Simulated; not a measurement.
Run report: AlNi, single-point calculation

System: AlNi (2 atoms in the cell).
Method: DFT, r2SCAN, plane waves, PAW, Ueff = 3 eV on Ni d, no spin polarisation.

The structure derives from a Materials Project entry. Figures and captions count atoms from 1; the log counts them from 0 in places.

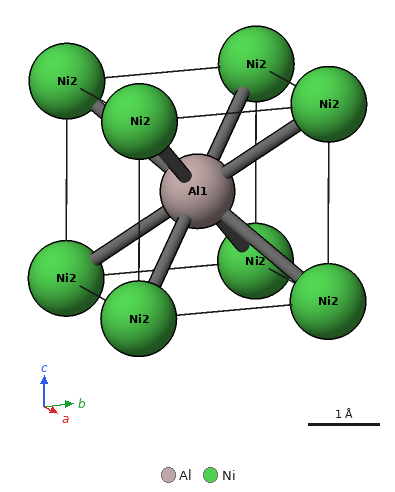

Figure 1. The input geometry (ball-and-stick view of the reduced cell, seen slightly off an axis; atoms are numbered from 1 in the order of the input). Near neighbours in the crystal (not all of them lie inside the picture): Al has 8 Ni at 2.46 to 2.49 Å; Ni has 8 Al at 2.46 to 2.49 Å.

Results in brief:

```csv
quantity,value
outcome,converged
space group (tolerance 0.01 Å),R-3m (166)
electrons treated,21
free energy,−6387.0506 eV
Fermi energy,14.436 eV
gap on the k-point mesh,none (metallic)
pressure,2.92 GPa
largest force (length of the vector),under 0.001 eV/Å
hardware,"8 threads of Intel Xeon @ 2.70GHz, 189 GiB of memory available, shared host"
wall time,6.3 s (CPU time 37 s)
peak memory,0.72 GiB
```

Remarks:

Settings noted for this run: hamiltonian.hubbard set to {"sites": [{"species": "Ni", "l": "d", "u_eff": 3.0}], "double_counting": "amf"}. The run has no spin polarisation, so a magnetic state may lie lower.

Input:
```yaml
crystal:
  lattice:
    - [4.0065521711, 4.821e-07, -0.0025866339]
    - [-2.0032756681, 3.4697762028, 0.002586634]
    - [-2.0043569021, 1.157215997, 1.6628293897]
  atoms:
    - { symbol: Al, position: [0.5, 0.5, 0.5] }
    - { symbol: Ni, position: [0.0, 0.0, 0.0] }
basis:
  ecutwfc: 500
kpoints:
  mp_grid: { grid: [9, 9, 20] }
hamiltonian:
  xc: r2scan
  hubbard: { sites: [{ species: Ni, l: d, u_eff: 3.0 }], double_counting: amf }
scf:
  occupations: { method: gaussian, width: 0.1 }
output:
  forces: true
  eigenvalues: true
  stress: true
```

Launch command:
```bash
dft run input.yaml --threads 8 --pin off --max-ram 20480MiB --backend cpu --events-out ev --progress --plain --runs-dir out
```

What the program printed:
```
Al: projections on atomic orbitals take those of the free atom [Ne] 3s2 3p1, of charge +0.00 (hamiltonian.pseudopotentials.projection_atoms); the dataset's partial waves leave at most 3.3e-8 of an orbital's norm unspanned inside its sphere
Ni: projections on atomic orbitals take those of the free atom [Ne] 3s2 3p6 3d8 4s2, of charge +0.00 (hamiltonian.pseudopotentials.projection_atoms); the dataset's partial waves leave at most 1.6e-6 of an orbital's norm unspanned inside its sphere
Engine: dft, x86_64-unknown-linux-gnu
Pseudopotentials: kind: paw
Pseudopotential: Al, paw, valence charge 3, recommended cutoff 500 eV (meta_gga), Al.paw
Pseudopotential: Ni, paw, valence charge 18, recommended cutoff 500 eV (meta_gga), Ni.paw
Functional definition: r2SCAN
  parameter k0 = 0.174
  parameter k1 = 0.065
  parameter a1 = 4.9479
  exchange = r2scan_x(k0 = k0, k1 = k1, a1 = a1)
  correlation = r2scan_c
Crystal: 2 atoms, lattice volume = 23.092 Å³
Basis set: ecut = 500 eV, 595 PW (Γ), exchange–correlation on 120×120×96 points (64 copies of the dense FFT grid, shifted against one another)
Bands: 15, of which v1, the nominal top of the filled ones, is band 11 counted from 1 (10 counted from 0)
Symmetry: 4 space group operations
Space group: C2/m (ITA 12), of the structure as read, at distance tolerance 2.8e-5 Å
k-points: 455 of 1620
Non-local potential: Al, projectors of the file, l = 0: 2, l = 1: 2, l = 2: 1
Non-local potential: Ni, projectors of the file, l = 0: 3, l = 1: 2, l = 2: 3, l = 3: 1
PAW form: soft (Blöchl's): semilocal exchange-correlation on the pseudo side does not see the compensation charge
PAW frozen core: Al, regenerated for the run's functional (the file was generated under x = pbe(κ = 0.804, μ = 0.2195149727645171), c = pbe(β = 0.06672455060314922))
PAW frozen core: Ni, regenerated for the run's functional (the file was generated under x = pbe(κ = 0.804, μ = 0.2195149727645171), c = pbe(β = 0.06672455060314922))
PAW one-centre angular grid: Al, 302 points (default); XC on 160 Gauss nodes
PAW one-centre angular grid: Ni, 590 points (default); XC on 160 Gauss nodes
Initial density: superposition of atomic densities (chi_scale 0.1, normalization cell, long waves kept (reshape's long-wave potential 0.00 eV rms))
Initial wavefunctions: pseudopotential atomic-orbital guess
Functional: x = r2scan, c = r2scan; τ floored in thin density (d = 2e-4 eV/Å³)
SCF iter   1: F=—  HF=-6387.342284 eV  |F-HF|=—  |Δ(HF+E_count)|=         —  Δρ=1.18e-1  dr2=2.69e0  dr2_τ=7.39e-2  ethr=3.10e-3  ⟨swp⟩=4.3  Hψ=30727  notcnv=0
preconditioner: auto → none  [metal: Δε(μ)=0.011 eV  Ē_g=11.118 eV  σ=0.100 eV  W_gap=0.06  n_scr=6 (ndim 8)  ℏωp=27.9 eV  f_vac=0.000  D(μ)=0.64/eV (n_scr^D=6)  sad-step TF]
SCF iter   2: F=—  HF=-6387.328390 eV  |F-HF|=—  |Δ(HF+E_count)|=   1.39e-2  Δρ=8.85e-2  dr2=9.15e-1  dr2_τ=1.17e-2  ethr=3.10e-3  ⟨swp⟩=3.0  Hψ=18192  notcnv=0  defer=184
SCF iter   3: F=—  HF=-6387.097461 eV  |F-HF|=—  |Δ(HF+E_count)|=   2.31e-1  Δρ=3.10e-2  dr2=2.24e-1  dr2_τ=8.61e-4  ethr=3.10e-3  ⟨swp⟩=2.8  Hψ=15068  notcnv=0  defer=169
SCF iter   4: F=—  HF=-6387.051670 eV  |F-HF|=—  |Δ(HF+E_count)|=   4.58e-2  Δρ=6.18e-3  dr2=5.92e-3  dr2_τ=9.26e-5  ethr=1.06e-3  ⟨swp⟩=2.0  Hψ=9229  notcnv=0  defer=169
SCF iter   5: F=—  HF=-6387.050998 eV  |F-HF|=—  |Δ(HF+E_count)|=   6.72e-4  Δρ=3.65e-3  dr2=1.81e-3  dr2_τ=1.25e-5  ethr=2.82e-5  ⟨swp⟩=2.5  Hψ=13321  notcnv=0  defer=169
SCF iter   6: F=—  HF=-6387.050638 eV  |F-HF|=—  |Δ(HF+E_count)|=   3.60e-4  Δρ=7.01e-4  dr2=8.86e-5  dr2_τ=3.54e-7  ethr=8.60e-6  ⟨swp⟩=2.1  Hψ=8996  notcnv=0  defer=169
SCF iter   7: F=—  HF=-6387.050623 eV  |F-HF|=—  |Δ(HF+E_count)|=   1.48e-5  Δρ=1.30e-4  dr2=2.56e-6  dr2_τ=2.06e-8  ethr=4.22e-7  ⟨swp⟩=1.1  Hψ=6717  notcnv=0  defer=169
SCF iter   8: F=-6387.050623 eV  HF=-6387.050623 eV  |F-HF|=3.09e-8  |Δ(HF+E_count)|=   3.40e-7  Δρ=1.70e-5  dr2=4.68e-8  dr2_τ=8.91e-10  ethr=4.76e-10  ⟨swp⟩=6.2  Hψ=32698  notcnv=0
SCF 1 converged in 8 iterations: F = -6387.050623 eV  dr2 = 4.68e-8
  greatest PAW one-centre occupation: 1.001 electrons in one spin orbital (limit 2), on the Ni atom at site 1 (counted from 0), in its partial waves of l = 1
```

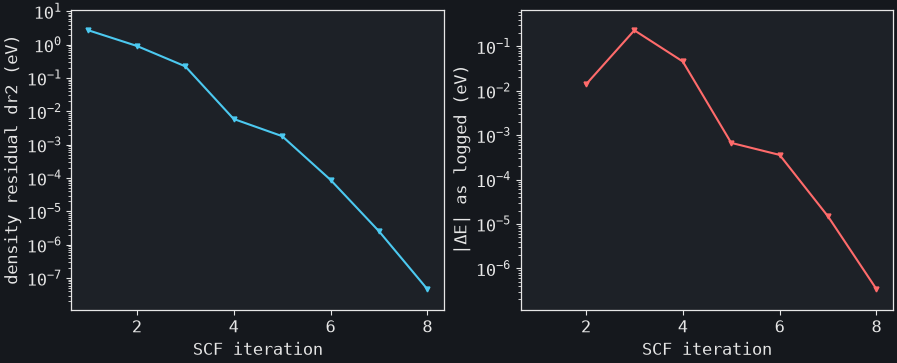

Figure 2. Convergence of the self-consistent field: density residual dr2 and size of the energy change against the SCF iteration. The residual falls at every step.

```
SCF converged after 8 iterations
Free energy (F): -6387.050623 eV
Harris-Foulkes:  -6387.050623 eV  (|F-HF|=3.09e-8)
Internal energy: -6387.046481 eV  (E = F + TS)
E sigma→0 (E₀):  -6387.048552 eV
Entropy (-TS):   -0.004142 eV (-2.071 meV/atom)
Fermi energy:    14.436032 eV
--- Per-component energies (eV) ---
  E_band       = -351.006726
  E_kinetic    = 312.262779
  E_local      = -4405.914517  (includes V_loc(G=0)·N_el)
  E_nonlocal   = 651.983731
  E_hartree    = 1901.192550
  E_xc         = -117.682018
  E_vxc        = -151.821639  (∫ρ·V_xc dr)
  E_hubbard    = -0.001370  (on-site DFT+U / exact-exchange correction)
  E_vhub       = -0.002739  (the Hubbard potential's part of the band-sum identity)
  E_paw        = -2120.746902  (= ΣΔE_a)
  E_vpaw       = -570.352086  (= ΣTr[D̂ρ^β])
  E_aug_tail   = 0.000230  (compensation charges beyond the density's cutoff)
  E_vtau       = 10.471074  (kinetic-family band-sum trace: ∫τ·v_τ [+ j·A + Jᵃ·Aᵃ] dr)
  E_ewald      = -2607.780789
  E_core_change = -0.360177  (= ΣΔE_core)
  E_smearing   = -0.004142  (= −TS)
  E_closure    = 0.000000  (closes the sum)
  Σ components = -6387.050623   (vs F -6387.050623, Δ=0.00e0)
DFT+U double counting: amf (around mean field; hamiltonian.hubbard.double_counting)
--- Forces (eV/Å), atoms counted from 1 ---
  atom   1  Al     0.00000000     0.00000000     0.00000000
  atom   2  Ni     0.00000000     0.00000000     0.00000000
  max |Σ_I F_I| component: 0.00e0 eV/Å
--- Stress (GPa, compression-positive) ---
        4.406004      -0.076163      -0.021835
       -0.076163       4.318058       0.012606
       -0.021835       0.012606       0.040739
  P = ⅓ Tr σ = 2.9216 GPa (29.216 kbar)
--- Band table (eV; the first three rows and the last of 455) ---
  k-point 0: bands = ["-92.5937", "-51.5197", "-51.5188", "-51.5109", "2.4383", "10.9480", "10.9528", "12.7361", "12.7384", "12.7693", "20.4183", "20.4536", "20.5458", "22.9545", "22.9633"]
  k-point 1: bands = ["-92.5936", "-51.5203", "-51.5194", "-51.5115", "2.5842", "10.9627", "10.9673", "12.6980", "12.7003", "12.7166", "19.7993", "19.8252", "20.3980", "23.8025", "23.8186"]
  k-point 2: bands = ["-92.5932", "-51.5220", "-51.5210", "-51.5133", "3.0182", "11.0053", "11.0094", "12.5673", "12.5836", "12.5860", "18.8138", "18.8326", "20.0624", "25.4501", "25.4725"]
  k-point 454: bands = ["-92.5904", "-51.5424", "-51.5396", "-51.5101", "7.8287", "10.0707", "11.1606", "11.7814", "12.2345", "12.2678", "13.8751", "16.8007", "18.6962", "25.7227", "29.4762"]
Occupation matrices written to [file]
```

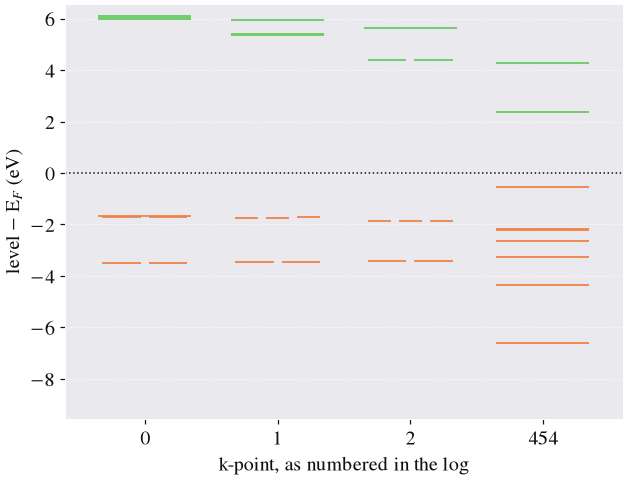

Figure 3. Kohn–Sham levels near the Fermi level (dotted) at the few k-points that the log prints; levels within 0.02 eV of each other stand side by side. The system is metallic on the full mesh.
